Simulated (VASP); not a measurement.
Geometry relaxation of NaNiO₂ (part 3 of 4)

NaNiO₂ (P1, 4 atoms in the cell); Kohn-Sham DFT of a periodic cell, RPBE, VASP PAW PBE potentials, recommended (VASP 6.6.1); cutoff 520 eV, 11×11×5 k-mesh, Gaussian smearing of 0.05 eV, collinear spins. The structure derives from an entry of the Crystallography Open Database. The run did not end well. It belongs to a series of runs on one base structure; here: all atoms moved at random, sigma 0.4 A a component. The run did not end well; see the last part.

Geometry of the input (Å; fractional positions):
```
2.6650  -1.4300  0.0000
2.6650  1.4300  0.0000
-1.9577  0.0000  5.2360
Na 0.3575  0.4939  0.4748
Ni 0.0147  0.0543  0.0709
O  0.2691  0.4443  0.7517
O  0.8587  0.5076  0.2025
```

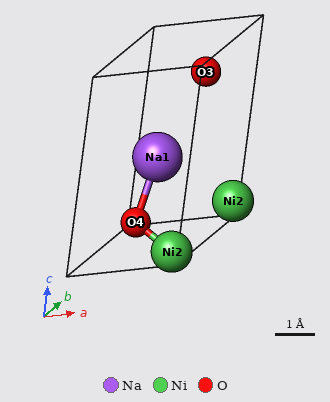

**Figure 1.** The structure as given in the input (ball-and-stick view of the cell of the calculation, set on other vectors, seen at an oblique angle; bonded neighbours outside the cell are drawn too; atoms are numbered from 1 in the order of the input).

## Parts of OUTCAR, continued
```
  FREE ENERGIE OF THE ION-ELECTRON SYSTEM (eV)
  ---------------------------------------------------
  free  energy   TOTEN  =      2307.1399051231 eV

  energy  without entropy=     2307.1422192490  energy(sigma->0) =     2307.14106219

--------------------------------------- Ionic step        3  -------------------------------------------

 number of electron      28.9999990 magnetization      -0.0005962

 number of electron      28.9999990 magnetization       0.0040671

------------------------ aborting loop because EDIFF is reached ----------------------------------------

  FORCE on cell =-STRESS in cart. coord.  units (eV):
  Direction    XX          YY          ZZ          XY          YZ          ZX
  --------------------------------------------------------------------------------------
  -------------------------------------------------------------------------------------
  Total       20.4962491     30.4457842     30.7171059     14.7559700     18.2170048     11.0003467
  in kB      822.8526819   1222.2917002   1233.1843161    592.4005634    731.3490000    441.6254264
  external PRESSURE =    1092.7762327 kB  Pullay stress =       0.0000000 kB

 VOLUME and BASIS-vectors are now :
 -----------------------------------------------------------------------------
  energy-cutoff  :      520.00
  volume of cell :       39.91
      direct lattice vectors                 reciprocal lattice vectors
     2.665000000 -1.430000000  0.000000000     0.187617261 -0.349650350  0.070147213
     2.665000000  1.430000000  0.000000000     0.187617261  0.349650350  0.070147213
    -1.957660000  0.000000000  5.236000000     0.000000000  0.000000000  0.190985485

 POSITION                                       TOTAL-FORCE (eV/Angst)
 -----------------------------------------------------------------------------------
      1.34168      0.19415      2.48616         6.515715     -2.567729      0.361508
      0.03688      0.04329      0.35951       -19.555219    -30.939430    -29.306397
      0.42805      0.25082      3.93853        -3.735357      0.534147      7.449696
      3.25189     -0.48826      1.06980        16.774861     32.973012     21.495192
 -----------------------------------------------------------------------------------
    total drift:                               -0.000184     -0.000331     -0.002954

  FREE ENERGIE OF THE ION-ELECTRON SYSTEM (eV)
  ---------------------------------------------------
  free  energy   TOTEN  =        -8.1545927096 eV

  energy  without entropy=       -8.1491828499  energy(sigma->0) =       -8.15188778

[... ionic steps 4 to 7 ...]

--------------------------------------- Ionic step        8  -------------------------------------------

 number of electron      29.0000006 magnetization      -0.0067807

 number of electron      29.0000006 magnetization       0.0001980

------------------------ aborting loop because EDIFF is reached ----------------------------------------

  FORCE on cell =-STRESS in cart. coord.  units (eV):
  Direction    XX          YY          ZZ          XY          YZ          ZX
  --------------------------------------------------------------------------------------
  -------------------------------------------------------------------------------------
  Total        8.0197099      4.9143070     13.2227597     -1.0448242     -0.9762866     -0.4888163
  in kB      321.9632918    197.2922280    530.8475321    -41.9460355    -39.1944915    -19.6242625
  external PRESSURE =     350.0343507 kB  Pullay stress =       0.0000000 kB

 VOLUME and BASIS-vectors are now :
 -----------------------------------------------------------------------------
  energy-cutoff  :      520.00
  volume of cell :       39.91
      direct lattice vectors                 reciprocal lattice vectors
     2.665000000 -1.430000000  0.000000000     0.187617261 -0.349650350  0.070147213
     2.665000000  1.430000000  0.000000000     0.187617261  0.349650350  0.070147213
    -1.957660000  0.000000000  5.236000000     0.000000000  0.000000000  0.190985485

 POSITION                                       TOTAL-FORCE (eV/Angst)
 -----------------------------------------------------------------------------------
      1.36877      0.18418      2.48686         5.672758     -3.599801      1.182154
      2.60654      1.31640      0.21933        -0.507303     -1.363831     -3.874889
      0.41149      0.25362      3.96830        -3.384504     -0.528065      6.028756
      3.33671     -0.32419      1.17952        -1.780952      5.491697     -3.336021
 -----------------------------------------------------------------------------------
    total drift:                               -0.000054      0.000249     -0.000875

  FREE ENERGIE OF THE ION-ELECTRON SYSTEM (eV)
  ---------------------------------------------------
  free  energy   TOTEN  =       -15.9772940246 eV

  energy  without entropy=      -15.9685024427  energy(sigma->0) =      -15.97289823

--------------------------------------- Ionic step        9  -------------------------------------------

 number of electron      28.9999997 magnetization      -0.0055461

 number of electron      28.9999997 magnetization       0.0006978

 E-fermi :   4.9080     XC(G=0): -10.8983     alpha+bet :-12.6121

 val. band max:        4.9078524327   @ k =  -0.0909  -0.4545  -0.0000
 cond. band min:       4.9083228514   @ k =  -0.0909  -0.4545  -0.0000
 fundamental gap:      0.0004704187
 Fermi energy:         4.9080164898

 spin component 1

 k-point     1 :       0.0000    0.0000    0.0000
  band No.  band energies     occupation
      1     -17.5444      1.00000
      2     -16.6926      1.00000
      3     -16.4997      1.00000
      4     -16.0695      1.00000
      5     -11.9480      1.00000
      6      -3.6690      1.00000
      7      -3.5136      1.00000
      8      -2.8747      1.00000
      9       0.4499      1.00000
     10       2.1167      1.00000
     11       2.5214      1.00000
     12       3.6566      1.00000
     13       4.3380      1.00000
     14       4.4149      1.00000
     15       4.9335      0.23550
     16       5.1833      0.00000
     17       8.9560      0.00000
     18      13.3763      0.00000
     19      15.3423      0.00000

 k-point     2 :       0.0909    0.0000    0.0000
  band No.  band energies     occupation
      1     -17.5180      1.00000
      2     -16.7456      1.00000
      3     -16.5156      1.00000
      4     -16.0312      1.00000
      5     -11.8955      1.00000
      6      -3.7549      1.00000
      7      -3.4025      1.00000
      8      -2.9025      1.00000
      9       0.5128      1.00000
     10       2.0730      1.00000
     11       2.5025      1.00000
     12       3.5227      1.00000
     13       4.1540      1.00000
     14       4.3743      1.00000
     15       5.0558      0.00001
     16       5.1184      0.00000
     17       9.2146      0.00000
     18      13.5645      0.00000
     19      15.3703      0.00000

 k-point     3 :      -0.0000   -0.0909    0.0000
  band No.  band energies     occupation
      1     -17.5211      1.00000
      2     -16.7280      1.00000
      3     -16.5259      1.00000
      4     -16.0346      1.00000
      5     -11.8967      1.00000
      6      -3.7476      1.00000
      7      -3.4069      1.00000
      8      -2.8990      1.00000
      9       0.4972      1.00000
     10       2.1297      1.00000
     11       2.4648      1.00000
     12       3.6167      1.00000
     13       4.0825      1.00000
     14       4.2463      1.00000
     15       5.0842      0.00000
     16       5.1800      0.00000
     17       9.2297      0.00000
     18      13.4933      0.00000
     19      15.4284      0.00000

 k-point     4 :       0.1818    0.0000    0.0000
  band No.  band energies     occupation
      1     -17.4485      1.00000
      2     -16.8766      1.00000
      3     -16.5415      1.00000
      4     -15.9530      1.00000
      5     -11.7536      1.00000
      6      -3.8742      1.00000
      7      -3.2328      1.00000
      8      -2.9730      1.00000
      9       0.6976      1.00000
     10       1.9281      1.00000
     11       2.4843      1.00000
     12       3.1311      1.00000
     13       3.9540      1.00000
     14       4.1983      1.00000
     15       4.9742      0.03066
     16       5.2589      0.00000
     17       9.8348      0.00000
     18      13.9963      0.00000
     19      15.5223      0.00000

 k-point     5 :      -0.0000   -0.1818    0.0000
  band No.  band energies     occupation
      1     -17.4588      1.00000
      2     -16.8333      1.00000
      3     -16.5640      1.00000
      4     -15.9607      1.00000
      5     -11.7570      1.00000
      6      -3.8415      1.00000
      7      -3.2658      1.00000
      8      -2.9583      1.00000
      9       0.6400      1.00000
     10       2.1299      1.00000
     11       2.3403      1.00000
     12       3.4543      1.00000
     13       3.7017      1.00000
     14       3.9153      1.00000
     15       5.1329      0.00000
     16       5.2945      0.00000
     17       9.8454      0.00000
     18      13.7529      0.00000
     19      15.6955      0.00000

 [... the levels of 18 k-points are left out ...]

 k-point    24 :      -0.0909    0.3636    0.0000
  band No.  band energies     occupation
      1     -17.2972      1.00000
      2     -17.1212      1.00000
      3     -16.6058      1.00000
      4     -15.7969      1.00000
      5     -11.3028      1.00000
      6      -3.9445      1.00000
      7      -3.2843      1.00000
      8      -3.0665      1.00000
      9       1.1266      1.00000
     10       1.5904      1.00000
     11       2.3614      1.00000
     12       3.0885      1.00000
     13       3.3417      1.00000
     14       3.6130      1.00000
     15       4.9712      0.03704
     16       5.1120      0.00000
     17      11.4054      0.00000
     18      13.7991      0.00000
     19      15.0680      0.00000

 [... further k-points ...]

 spin component 2

 k-point     1 :       0.0000    0.0000    0.0000
  band No.  band energies     occupation
      1     -17.5444      1.00000
      2     -16.6925      1.00000
      3     -16.4997      1.00000
      4     -16.0695      1.00000
      5     -11.9473      1.00000
      6      -3.6685      1.00000
      7      -3.5143      1.00000
      8      -2.8745      1.00000
      9       0.4504      1.00000
     10       2.1171      1.00000
     11       2.5217      1.00000
     12       3.6569      1.00000
     13       4.3384      1.00000
     14       4.4162      1.00000
     15       4.9329      0.24046
     16       5.1833      0.00000
     17       8.9564      0.00000
     18      13.3765      0.00000
     19      15.3425      0.00000

 k-point     2 :       0.0909    0.0000    0.0000
  band No.  band energies     occupation
      1     -17.5180      1.00000
      2     -16.7456      1.00000
      3     -16.5156      1.00000
      4     -16.0312      1.00000
      5     -11.8949      1.00000
      6      -3.7548      1.00000
      7      -3.4026      1.00000
      8      -2.9023      1.00000
      9       0.5134      1.00000
     10       2.0734      1.00000
     11       2.5027      1.00000
     12       3.5231      1.00000
     13       4.1543      1.00000
     14       4.3751      1.00000
     15       5.0566      0.00001
     16       5.1175      0.00000
     17       9.2149      0.00000
     18      13.5648      0.00000
     19      15.3706      0.00000

 k-point     3 :      -0.0000   -0.0909    0.0000
  band No.  band energies     occupation
      1     -17.5211      1.00000
      2     -16.7280      1.00000
      3     -16.5259      1.00000
      4     -16.0346      1.00000
      5     -11.8961      1.00000
      6      -3.7475      1.00000
      7      -3.4072      1.00000
      8      -2.8987      1.00000
      9       0.4978      1.00000
     10       2.1300      1.00000
     11       2.4651      1.00000
     12       3.6171      1.00000
     13       4.0828      1.00000
     14       4.2470      1.00000
     15       5.0843      0.00000
     16       5.1800      0.00000
     17       9.2300      0.00000
     18      13.4935      0.00000
     19      15.4287      0.00000

 k-point     4 :       0.1818    0.0000    0.0000
  band No.  band energies     occupation
      1     -17.4485      1.00000
      2     -16.8765      1.00000
      3     -16.5414      1.00000
      4     -15.9530      1.00000
      5     -11.7530      1.00000
      6      -3.8744      1.00000
      7      -3.2326      1.00000
      8      -2.9730      1.00000
      9       0.6982      1.00000
     10       1.9285      1.00000
     11       2.4845      1.00000
     12       3.1316      1.00000
     13       3.9542      1.00000
     14       4.1989      1.00000
     15       4.9745      0.03002
     16       5.2588      0.00000
     17       9.8351      0.00000
     18      13.9965      0.00000
     19      15.5225      0.00000

 k-point     5 :      -0.0000   -0.1818    0.0000
  band No.  band energies     occupation
      1     -17.4587      1.00000
      2     -16.8332      1.00000
      3     -16.5640      1.00000
      4     -15.9607      1.00000
      5     -11.7564      1.00000
      6      -3.8417      1.00000
      7      -3.2662      1.00000
      8      -2.9577      1.00000
      9       0.6406      1.00000
     10       2.1303      1.00000
     11       2.3406      1.00000
     12       3.4546      1.00000
     13       3.7019      1.00000
     14       3.9154      1.00000
     15       5.1330      0.00000
     16       5.2953      0.00000
     17       9.8457      0.00000
     18      13.7530      0.00000
     19      15.6956      0.00000

 [... the levels of 18 k-points are left out ...]

 k-point    24 :      -0.0909    0.3636    0.0000
  band No.  band energies     occupation
      1     -17.2972      1.00000
      2     -17.1211      1.00000
      3     -16.6058      1.00000
      4     -15.7969      1.00000
      5     -11.3021      1.00000
      6      -3.9453      1.00000
      7      -3.2845      1.00000
      8      -3.0653      1.00000
      9       1.1267      1.00000
     10       1.5912      1.00000
     11       2.3618      1.00000
     12       3.0883      1.00000
     13       3.3420      1.00000
     14       3.6124      1.00000
     15       4.9719      0.03548
     16       5.1133      0.00000
     17      11.4055      0.00000
     18      13.7993      0.00000
     19      15.0681      0.00000

 [... further k-points ...]

------------------------ aborting loop because EDIFF is reached ----------------------------------------

  FORCE on cell =-STRESS in cart. coord.  units (eV):
  Direction    XX          YY          ZZ          XY          YZ          ZX
  --------------------------------------------------------------------------------------
  -------------------------------------------------------------------------------------
  Total        4.4813058     28.2852507     50.9071434      1.0391426     26.4147547      0.1906299
  in kB      179.9087481   1135.5538413   2043.7436757     41.7179386   1060.4599697      7.6531236
  external PRESSURE =    1119.7354217 kB  Pullay stress =       0.0000000 kB

 VOLUME and BASIS-vectors are now :
 -----------------------------------------------------------------------------
  energy-cutoff  :      520.00
  volume of cell :       39.91
      direct lattice vectors                 reciprocal lattice vectors
     2.665000000 -1.430000000  0.000000000     0.187617261 -0.349650350  0.070147213
     2.665000000  1.430000000  0.000000000     0.187617261  0.349650350  0.070147213
    -1.957660000  0.000000000  5.236000000     0.000000000  0.000000000  0.190985485

 POSITION                                       TOTAL-FORCE (eV/Angst)
 -----------------------------------------------------------------------------------
      1.43757      0.15884      2.48862         4.010955     -1.489951      1.325443
      0.40670      0.91791      5.09928         1.350476     25.522912     44.025313
      0.36942      0.26073      4.04392        -2.921846    -25.537709    -39.048054
      3.55215      0.09252      1.45818        -2.439584      1.504748     -6.302702
 -----------------------------------------------------------------------------------
    total drift:                               -0.000890      0.000297     -0.000749

  FREE ENERGIE OF THE ION-ELECTRON SYSTEM (eV)
  ---------------------------------------------------
  free  energy   TOTEN  =        -8.1250790495 eV

  energy  without entropy=       -8.1170625497  energy(sigma->0) =       -8.12107080

--------------------------------------- Ionic step       10  -------------------------------------------

 number of electron      28.9999999 magnetization      -0.0256594

 number of electron      28.9999999 magnetization       0.0270679

 Free energy of the ion-electron system (eV)
  ---------------------------------------------------
  ext. energy  EPLUGINS =         0.00000000
  ---------------------------------------------------
  free energy    TOTEN  =       -16.26910688 eV

  energy without entropy =      -16.26086095  energy(sigma->0) =      -16.26498391

------------------------ aborting loop because hard stop was set ---------------------------------------

  FORCE on cell =-STRESS in cart. coord.  units (eV):
  Direction    XX          YY          ZZ          XY          YZ          ZX
  --------------------------------------------------------------------------------------
  -------------------------------------------------------------------------------------
  Total        6.8314820      4.4364067     12.2191285     -1.9959679     -1.5975775     -1.2059061
  in kB      274.2600989    178.1062061    490.5552530    -80.1311263    -64.1371458    -48.4129121
  external PRESSURE =     314.3071860 kB  Pullay stress =       0.0000000 kB

 VOLUME and BASIS-vectors are now :
 -----------------------------------------------------------------------------
  energy-cutoff  :      520.00
  volume of cell :       39.91
      direct lattice vectors                 reciprocal lattice vectors
     2.665000000 -1.430000000  0.000000000     0.187617261 -0.349650350  0.070147213
     2.665000000  1.430000000  0.000000000     0.187617261  0.349650350  0.070147213
    -1.957660000  0.000000000  5.236000000     0.000000000  0.000000000  0.190985485

 POSITION                                       TOTAL-FORCE (eV/Angst)
 -----------------------------------------------------------------------------------
      1.37692      0.18118      2.48706         5.378825     -3.740172      1.269645
      2.57786      1.26922      0.17717         0.435887      0.500540     -1.491232
      0.40651      0.25446      3.97725        -3.200046     -1.045729      5.031800
      3.36222     -0.27486      1.21251        -2.614665      4.285361     -4.810213
 -----------------------------------------------------------------------------------
    total drift:                                0.000410      0.001370     -0.000228

  FREE ENERGIE OF THE ION-ELECTRON SYSTEM (eV)
  ---------------------------------------------------
  free  energy   TOTEN  =       -16.2691068811 eV

  energy  without entropy=      -16.2608609480  energy(sigma->0) =      -16.26498391

 total charge

# of ion       s       p       d       tot
------------------------------------------
    1        0.139   6.109   0.000   6.248
    2        0.407   0.557   8.233   9.197
    3        1.594   3.381   0.000   4.975
    4        1.585   3.446   0.000   5.031
--------------------------------------------------
tot          3.725  13.493   8.233  25.451

 magnetization (x)

# of ion       s       p       d       tot
------------------------------------------
    1        0.000   0.001   0.000   0.002
    2       -0.002  -0.002  -0.030  -0.033
    3        0.001   0.091   0.000   0.092
    4       -0.001  -0.039   0.000  -0.040
--------------------------------------------------
tot         -0.001   0.051  -0.030   0.020
```

## CONTCAR
```
NaNiO2
   1.00000000000000
     2.6650000000000000   -1.4299999999999999    0.0000000000000000
     2.6650000000000000    1.4299999999999999    0.0000000000000000
    -1.9576600000000000    0.0000000000000000    5.2359999999999998
  Na              Ni              O
     1     1     2
Direct
     0.3887439855118024    0.4998225181755555    0.4752903269497472
     0.1130583947150249    0.7549511526093050    0.9738888483432349
     0.2618143812804172    0.4441455724081622    0.7723296269742339
     0.7363832384927554    0.8010807568069771    0.2784911877327832

  0.00000000E+00  0.00000000E+00  0.00000000E+00
  0.00000000E+00  0.00000000E+00  0.00000000E+00
  0.00000000E+00  0.00000000E+00  0.00000000E+00
  0.00000000E+00  0.00000000E+00  0.00000000E+00
```

Timing: the RPBE relaxation behind this (4 atoms in its input) was stopped at its time limit after 55 min of wall time on one MPI rank of Intel Xeon Platinum 8488C (Sapphire Rapids). The command was `mpirun -np 1 vasp_std > vasp.out`. The host was shared with other jobs.
